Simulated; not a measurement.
## Run report: ZrO2, single-point calculation (part 2 of 2)

ZrO2 (slab, 36 atoms in the cell); DFT PBE+D3(BJ), scalar-relativistic, plane waves, PAW, no spin polarisation; cutoff 420 eV, 3×3×1 k-mesh, Gaussian smearing of 0.05 eV. The structure derives from an entry of the Crystallography Open Database. It belongs to a series of runs on one base structure; here: the slab at its places in the relaxed adsorbed structure.

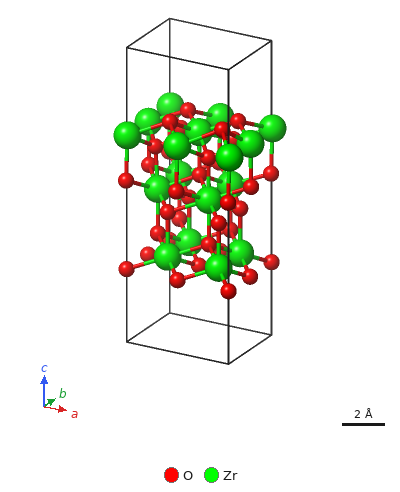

*The structure (ball-and-stick view of the cell of the calculation, with the vacuum cut short, seen slightly off an axis). An atom can appear more than once, as a periodic image.*

## The program's output, continued
```
  k-point 1: bands = ["-48.6330", "-48.6307", "-48.6134", "-48.5990", "-48.5931", "-48.5860", "-48.5788", "-48.5707", "-48.5447", "-48.4184", "-48.2995", "-48.0769", "-27.0445", "-27.0124", "-27.0063", "-26.9781", "-26.9573", "-26.9505", "-26.9158", "-26.8820", "-26.8244", "-26.8133", "-26.7888", "-26.7555", "-26.7217", "-26.7172", "-26.6401", "-26.6365", "-26.6248", "-26.6172", "-26.6029", "-26.5857", "-26.5694", "-26.5663", "-26.5407", "-26.5384", "-26.5272", "-26.4869", "-26.4844", "-26.4672",
      "-26.4471", "-26.4379", "-26.4272", "-26.4069", "-26.3744", "-26.2299", "-26.1419", "-26.0743", "-18.1164", "-17.6229", "-17.4637", "-17.3626", "-17.3240", "-17.2936", "-17.1647", "-17.1216", "-17.0540", "-16.9897", "-16.9525", "-16.8510", "-16.8148", "-16.7371", "-16.6615", "-16.6492", "-16.1961", "-16.1634", "-16.1319", "-16.1283", "-16.1218", "-16.0420", "-16.0227", "-15.1894", "-5.6191", "-5.5959", "-5.5273", "-5.2898", "-5.2206", "-5.1144", "-4.9865", "-4.9713",
      "-4.7981", "-4.7957", "-4.6630", "-4.6203", "-4.5953", "-4.5597", "-4.5254", "-4.3878", "-4.3847", "-4.2315", "-4.1756", "-4.1625", "-4.1465", "-4.0406", "-3.9549", "-3.8406", "-3.7874", "-3.6463", "-3.5366", "-3.5213", "-3.4026", "-3.2286", "-3.1979", "-3.0642", "-2.9545", "-2.9402", "-2.8538", "-2.7976", "-2.7080", "-2.6113", "-2.5911", "-2.4896", "-2.3637", "-2.3275", "-2.3176", "-2.2169", "-2.2122", "-2.1279", "-2.0862", "-2.0463",
      "-1.8737", "-1.8609", "-1.7766", "-1.7633", "-1.6020", "-1.5929", "-1.4922", "-1.4279", "-1.4170", "-1.3881", "-1.3438", "-1.2984", "-1.2848", "-1.1865", "-1.1612", "-1.1265", "-1.0193", "-0.9915", "-0.8778", "-0.8219", "-0.8079", "-0.7538", "-0.6298", "-0.1991", "3.2026", "3.2716", "3.3642", "3.4328", "3.4576", "3.5331", "3.5811", "3.5869", "3.6283", "3.6503", "3.7089", "3.7123", "3.8125", "3.8301", "3.9039", "3.9179",
      "3.9462", "4.0029", "4.0433", "4.0749", "4.0782", "4.2457", "4.2557", "4.3537", "4.4088", "4.5880", "4.6445", "4.6592", "4.6706", "4.8367", "5.1134", "5.3170", "5.7529", "5.7784", "5.8397", "5.8676"]
  k-point 2: bands = ["-48.6312", "-48.6290", "-48.6181", "-48.6005", "-48.5896", "-48.5832", "-48.5803", "-48.5744", "-48.5435", "-48.4185", "-48.2991", "-48.0771", "-27.0424", "-27.0154", "-27.0036", "-26.9905", "-26.9466", "-26.9370", "-26.9178", "-26.8535", "-26.8281", "-26.8100", "-26.8032", "-26.7511", "-26.7482", "-26.7219", "-26.6525", "-26.6421", "-26.6237", "-26.6126", "-26.6041", "-26.5907", "-26.5785", "-26.5601", "-26.5546", "-26.5435", "-26.5146", "-26.5073", "-26.4845", "-26.4643",
      "-26.4527", "-26.4285", "-26.4258", "-26.3835", "-26.3205", "-26.2283", "-26.1532", "-26.1014", "-18.1171", "-17.6367", "-17.4175", "-17.3833", "-17.3561", "-17.2753", "-17.1473", "-17.1114", "-17.0518", "-16.9788", "-16.9416", "-16.8862", "-16.8159", "-16.7024", "-16.6825", "-16.6620", "-16.1943", "-16.1662", "-16.1318", "-16.1292", "-16.1040", "-16.0826", "-16.0181", "-15.1787", "-5.6117", "-5.6074", "-5.5292", "-5.3014", "-5.2113", "-5.1175", "-4.9779", "-4.9568",
      "-4.8104", "-4.7795", "-4.6456", "-4.6344", "-4.5993", "-4.5675", "-4.5324", "-4.4148", "-4.3873", "-4.2529", "-4.1932", "-4.1678", "-4.1143", "-4.0380", "-3.9638", "-3.8336", "-3.7965", "-3.6277", "-3.5749", "-3.5087", "-3.4167", "-3.2208", "-3.1736", "-3.1027", "-2.9370", "-2.9281", "-2.8483", "-2.8071", "-2.7157", "-2.6288", "-2.5749", "-2.4279", "-2.3930", "-2.3571", "-2.2738", "-2.2181", "-2.2028", "-2.1317", "-2.0990", "-2.0278",
      "-1.9268", "-1.8301", "-1.7578", "-1.7184", "-1.6173", "-1.5576", "-1.4766", "-1.4519", "-1.4154", "-1.3999", "-1.3572", "-1.3372", "-1.3100", "-1.1973", "-1.1544", "-1.1237", "-0.9909", "-0.9391", "-0.8840", "-0.8628", "-0.7803", "-0.7358", "-0.6711", "-0.2063", "3.2526", "3.2951", "3.3452", "3.4131", "3.4687", "3.5070", "3.5682", "3.5857", "3.6378", "3.6557", "3.6979", "3.7335", "3.8010", "3.8233", "3.8359", "3.8939",
      "3.9422", "4.0185", "4.0251", "4.0978", "4.1402", "4.2089", "4.2861", "4.3803", "4.5069", "4.5439", "4.6184", "4.6525", "4.7046", "4.7400", "5.2031", "5.2964", "5.7700", "5.8241", "5.8511", "5.8664"]
  k-point 4: bands = ["-48.6311", "-48.6290", "-48.6181", "-48.6008", "-48.5893", "-48.5831", "-48.5805", "-48.5744", "-48.5434", "-48.4185", "-48.2991", "-48.0771", "-27.0414", "-27.0172", "-27.0024", "-26.9913", "-26.9470", "-26.9367", "-26.9172", "-26.8517", "-26.8301", "-26.8072", "-26.8049", "-26.7505", "-26.7490", "-26.7246", "-26.6533", "-26.6433", "-26.6230", "-26.6137", "-26.6015", "-26.5917", "-26.5776", "-26.5582", "-26.5556", "-26.5430", "-26.5148", "-26.5076", "-26.4838", "-26.4635",
      "-26.4537", "-26.4288", "-26.4260", "-26.3846", "-26.3166", "-26.2284", "-26.1509", "-26.1059", "-18.1171", "-17.6365", "-17.4186", "-17.3836", "-17.3552", "-17.2750", "-17.1469", "-17.1127", "-17.0514", "-16.9784", "-16.9429", "-16.8858", "-16.8156", "-16.7045", "-16.6819", "-16.6604", "-16.1937", "-16.1659", "-16.1315", "-16.1290", "-16.1019", "-16.0834", "-16.0188", "-15.1805", "-5.6118", "-5.6070", "-5.5297", "-5.3016", "-5.2116", "-5.1176", "-4.9775", "-4.9566",
      "-4.8115", "-4.7813", "-4.6447", "-4.6375", "-4.5999", "-4.5648", "-4.5314", "-4.4141", "-4.3846", "-4.2537", "-4.1913", "-4.1681", "-4.1170", "-4.0405", "-3.9644", "-3.8336", "-3.7953", "-3.6272", "-3.5762", "-3.5064", "-3.4128", "-3.2189", "-3.1754", "-3.0986", "-2.9368", "-2.9298", "-2.8459", "-2.8050", "-2.7141", "-2.6273", "-2.5735", "-2.4302", "-2.3938", "-2.3592", "-2.2750", "-2.2206", "-2.2042", "-2.1324", "-2.0982", "-2.0295",
      "-1.9263", "-1.8327", "-1.7592", "-1.7166", "-1.6154", "-1.5572", "-1.4785", "-1.4513", "-1.4164", "-1.4009", "-1.3579", "-1.3359", "-1.3088", "-1.1967", "-1.1509", "-1.1283", "-0.9929", "-0.9425", "-0.8815", "-0.8634", "-0.7833", "-0.7400", "-0.6631", "-0.2055", "3.2497", "3.2955", "3.3450", "3.4123", "3.4698", "3.5068", "3.5709", "3.5856", "3.6361", "3.6575", "3.6973", "3.7254", "3.8071", "3.8240", "3.8339", "3.8982",
      "3.9445", "4.0166", "4.0268", "4.0924", "4.1422", "4.2083", "4.2860", "4.3795", "4.5022", "4.5478", "4.6180", "4.6525", "4.7075", "4.7403", "5.1996", "5.3002", "5.7699", "5.8250", "5.8530", "5.8678"]
```

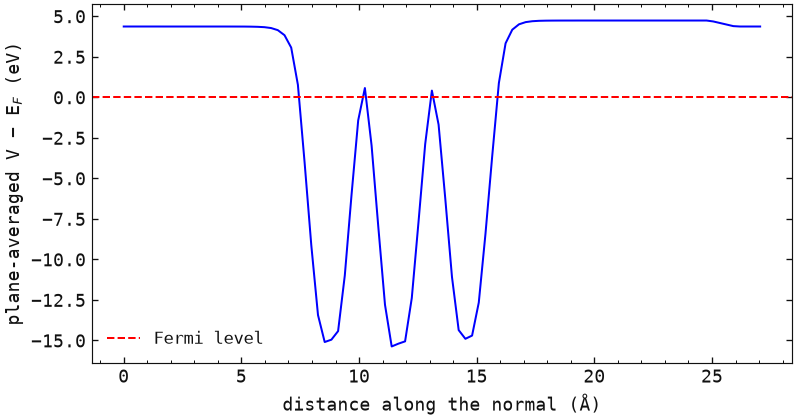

*Plane average of the electrostatic potential energy of an electron across the cell, from the Fermi level.*

The vacuum level lies 4.73 eV above the Fermi level on the upper side and 4.37 eV on the lower.

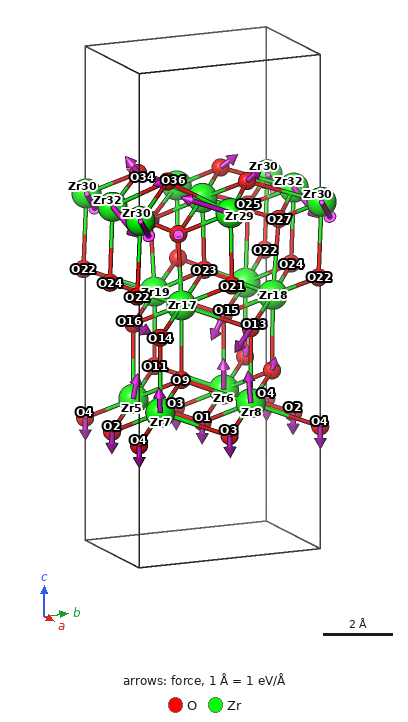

*Forces on the atoms as pink arrows (ball-and-stick view of the cell of the calculation, with the vacuum cut short, seen slightly off an axis; atoms are numbered from 1 in the order of the input); the smallest are left out.*

The largest act on Zr29 (1.60 eV/Å); Zr32 (1.40 eV/Å); Zr30 (1.38 eV/Å); Zr8 (0.97 eV/Å), among others. The geometry is not a stationary point of this energy.

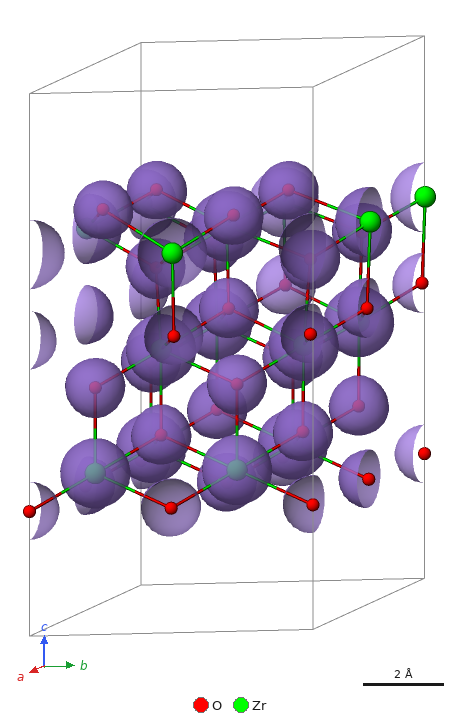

*Isosurface of the valence pseudo-density at 1 e/Å³ (purple), seen slightly off an axis. Sticks mark near contacts.*

At this value the density breaks into separate islands; it holds about 65 % of the electrons treated as valence (semicore included). It is pinched off along the Zr–O (2.08 Å), Zr–O (2.12 Å), Zr–O (2.16 Å) and Zr–O (2.20 Å) contacts. On the grid the lowest density along these lines, outside the cores, is 0.71 e/Å³ (Zr–O, 2.08 Å), 0.64 e/Å³ (Zr–O, 2.12 Å), 0.58 e/Å³ (Zr–O, 2.16 Å) and 0.53 e/Å³ (Zr–O, 2.20 Å). In a PAW calculation such maps are meaningful between the atoms, not at the nuclei.

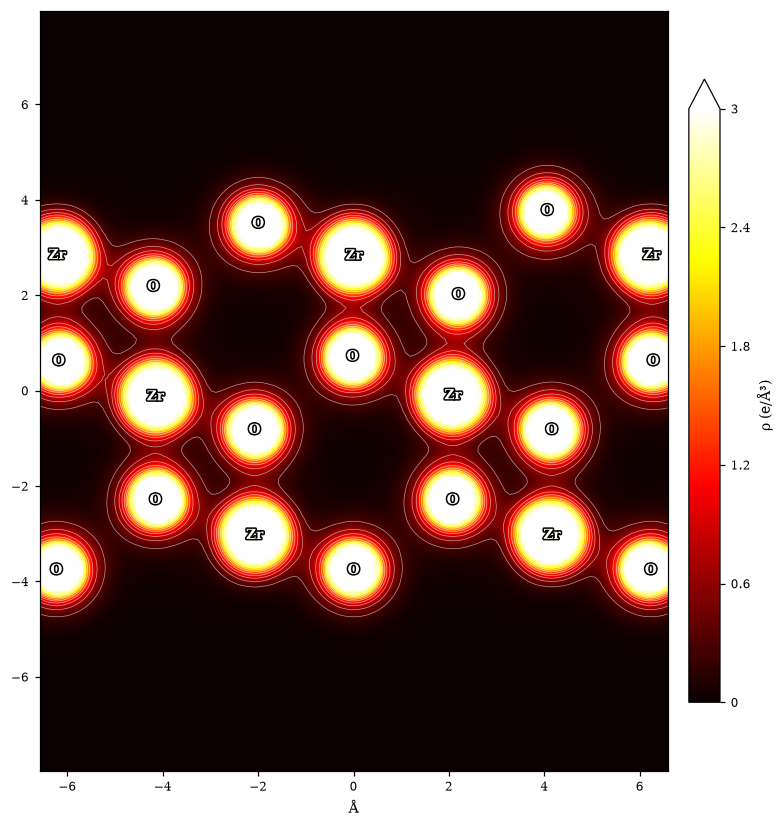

*Valence pseudo-density on the (110) plane of the calculation cell, a cut from vacuum to vacuum.*

Zr–O (2.11 Å): ρ at the midpoint is about 0.67 e/Å³. Zr–O (2.17 Å): the density is about 0.57 e/Å³ at the midpoint. Zr–O (2.20 Å): the density is about 0.54 e/Å³ at the midpoint. Zr–O (2.25 Å): the density is about 0.46 e/Å³ at the midpoint. Zr–O (2.30 Å): ρ is about 0.41 e/Å³ halfway. The density dies away to nearly zero in the vacuum.

Time and hardware: the PBE+D3(BJ) single point behind this (36 atoms in its input) took 45 s on 4 threads of Intel Xeon Platinum 8488C (Sapphire Rapids), with a peak memory of 4.1 GiB. Command: `dft run input.yaml --threads 4 --pin off --max-ram 10240MiB --backend cpu --events-out ev --progress --plain --runs-dir out`. The host was shared, so the time is rough. The program was a development build.
